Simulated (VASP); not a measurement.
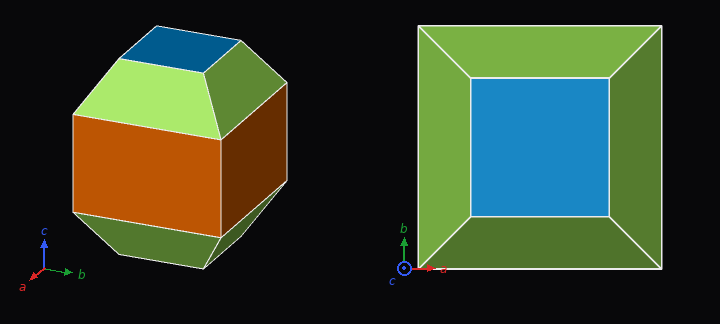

Two views of one computed crystal shape (BFDH rule; symmetry-equivalent faces share a colour; the right view looks down the c axis). A face and its opposite count as equivalent. Forms under 0.4 % of the area are left out.

Which crystal system and Laue class does the shape show?

Tetragonal, Laue class 4/mmm. A BFDH shape is always centrosymmetric and shows few forms, so it can't tell the point group within that class, and the other Laue class of the same system could look alike. It was computed for ZrH in P4_2/mmc, with forms {100}, {101} and {002}.

Origin: an entry of the Crystallography Open Database, as set up for an electronic-structure calculation.

The PBE single point behind this (4 atoms in its input) needed 49 s of wall time on one MPI rank of Intel Xeon Platinum 8488C (Sapphire Rapids). Launch command: `mpirun -np 1 vasp_std > vasp.out`. The host was shared with other jobs.
